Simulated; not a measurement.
## Electronic structure of SiO₂ in real space

SiO₂, 54 atoms, a = 12.51 Å, b = 12.51 Å, c = 7.12 Å, α = 90.00°, β = 90.00°, γ = 120.00°.

Space group R-3; a cell that goes back to a database of computed crystals (as listed there, or changed since), not necessarily the ambient phase.

These are results of an electronic-structure code, DFT r2SCAN, scalar-relativistic, plane waves, PAW, not measurements.

The density is the valence pseudo-density of a PAW calculation; it isn't the true density close to the nuclei.

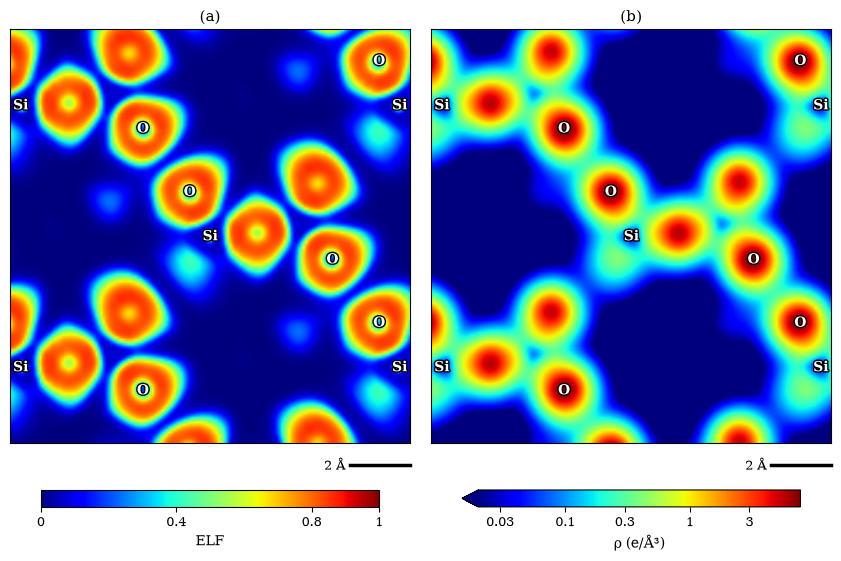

Figure 1. (a) electron localisation function; (b) valence charge density (pseudo) on the (011̄) plane of the conventional cell.

What do the fields say about this system?

Answer. Atoms in the plane: Si and O.
Atoms just off the plane (Si, 0.3 Å away and O, 0.3 Å away) can leave unmarked features too.
Si–O (1.61 Å): ρ is about 1.3 e/Å³ halfway; the ELF peaks at about 0.85 between the atoms, as expected for a short, strongly polar bond.
The density dies away to nearly zero in the voids.
The ELF also peaks beside O, away from the bonds: lone-pair regions.

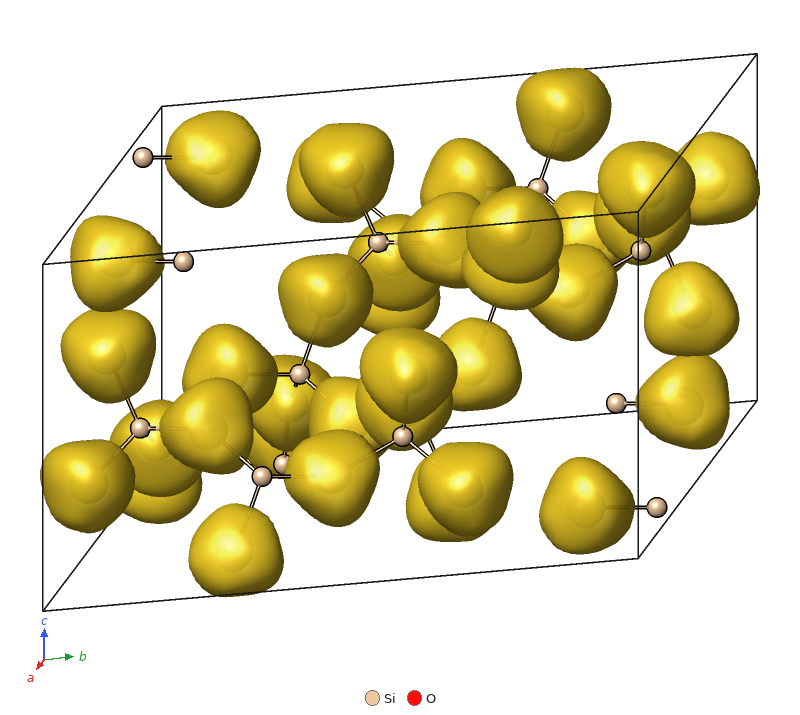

Figure 2. Isosurface of the electron localisation function at 0.7 (yellow), seen slightly off an axis. Core shells and regions of very low density are left out. Sticks mark near contacts.

Identify the bonds, lone pairs and shells in this picture.

Answer. At this value the surface marks out 36 regions on O in which the atom's valence shell and bonds are merged, counted in one cell of 54 atoms. Any copies at cell faces, edges or corners count once.

Does the calculation make it a metal, or give it a gap?

Answer. It is gapped, with a Kohn–Sham gap of 6.4 eV at the computed k-points (the band edges may lie off the mesh, which would make the gap smaller).

Run time: a run of the r2SCAN cell relaxation behind this (18 atoms in its input) took 1.8 min (wall time) on 4 threads of Intel Xeon 6975P-C (Granite Rapids), with a peak memory of 2.2 GiB. Launch command: `dft run input.yaml --threads 4 --pin off --max-ram 10240MiB --backend cpu --events-out ev --progress --plain --runs-dir out`. The host was shared with other jobs. The program was a development build.
